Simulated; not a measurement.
```cif
data_structure
_symmetry_space_group_name_H-M 'P 1'
_symmetry_Int_Tables_number 1
_cell_length_a 3.5590
_cell_length_b 3.5590
_cell_length_c 3.5590
_cell_angle_alpha 90.000
_cell_angle_beta 90.000
_cell_angle_gamma 90.000
_cell_volume 45.08
loop_
_atom_site_label
_atom_site_type_symbol
_atom_site_fract_x
_atom_site_fract_y
_atom_site_fract_z
_atom_site_occupancy
Y1 Y 0.50000 0.50000 0.50000 1
Au1 Au 0.00000 0.00000 0.00000 1
```

Space group Pm-3m; computed pressure about −3 GPa in this cell.

Computed with DFT, LDA, PAW with the program's default frozen-core files, scalar-relativistic.

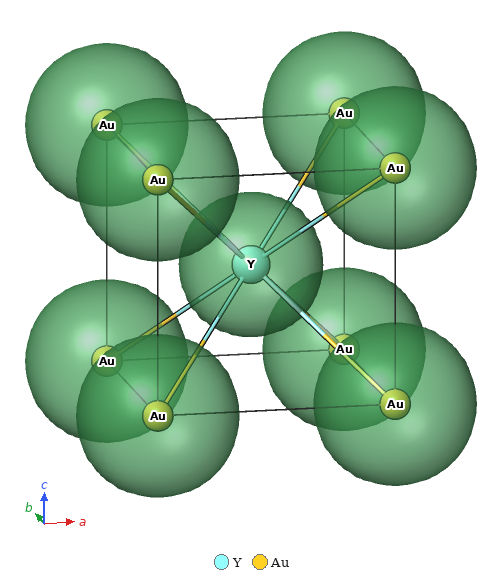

YAu. Isosurface of the valence electron density at 0.4 e/Å³ (green), seen slightly off an axis. Sticks mark near contacts.

The density is the valence pseudo-density of a PAW calculation; it isn't the true density close to the nuclei.

Q: What does this surface tell about the bonding?

A: At this value the density breaks into separate islands; it holds about 80 % of the electrons treated as valence (semicore included). It bridges none of the near contacts. It is pinched off along the sampled Y–Au (3.08 Å) contacts. On the grid the lowest density along these lines, outside the cores, is 0.19 e/Å³ (Y–Au, 3.08 Å).

Q: Does the calculation make it a metal, or give it a gap?

A: It has no gap at the Fermi level at this level of theory.

Time and hardware: the run behind this (2 atoms in its input) took 5.8 s of wall time on one thread of Arm Neoverse V1, with a peak memory of 0.4 GiB. Command: `dft run input.yaml --threads 1 --pin off --max-ram 2048MiB --backend cpu --events-out ev --progress --plain --runs-dir out`. The host was shared with other jobs. The program was a development build.
